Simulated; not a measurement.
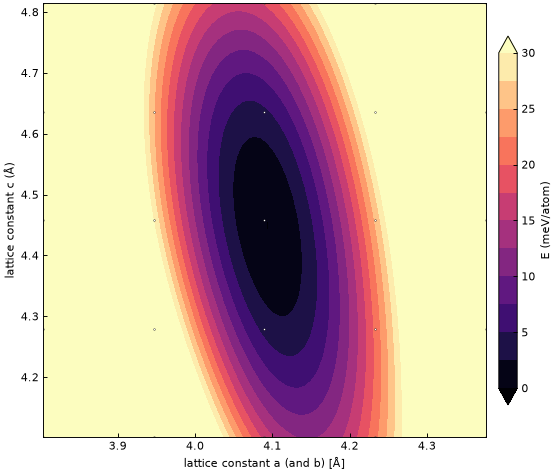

CaAlSiH (P3m1, No. 156; 4 atoms in the cell). The energy is mapped over the lattice constants a and c of the conventional cell. The first coordinate is: lattice constant a (and b); the second: lattice constant c. Relaxed at each point: the atoms inside the fixed cell. The grid has 5 × 5 points. Points are written as (first, second). Energies are in meV/atom, from the lowest grid point. The band gap closes in part of the range. The calculation used an electronic-structure code, DFT LDA, scalar-relativistic, plane waves, PAW. Settings: cutoff 520 eV, k-mesh 9×9×8 in the order of the run's cell vectors, gaussian smearing 0.03 eV, no spin polarisation.

The picture shows filled contours, dots at the grid points, one colour for all values above the top of the scale. Between grid points the surface is interpolated.

Q: Where is the minimum, and how stiff is the well along each coordinate?

A: The interpolated minimum is at lattice constant a (and b) ≈ 4.090 Å, lattice constant c ≈ 4.458 Å. The curvatures there are about 11 eV/Å² and 1.1 eV/Å², with a cross term of about 1.4 eV/Å² (per cell of 4 atoms). Round the minimum the valley is somewhat tilted: raising lattice constant a (and b) shifts the best value of lattice constant c downwards (coupling k₁₂/√(k₁₁k₂₂) about 0.4).

Time and hardware: the run behind this (4 atoms in its input) took 20 min (wall time) on one thread of Intel Xeon Platinum 8259CL (Skylake/Cascade Lake). The command was `dft run input.yaml --threads 1 --pin off --max-ram 2048MiB --backend cpu --events-out ev --progress --plain --runs-dir out`. The host was shared, so the time is rough. The program was a development build.
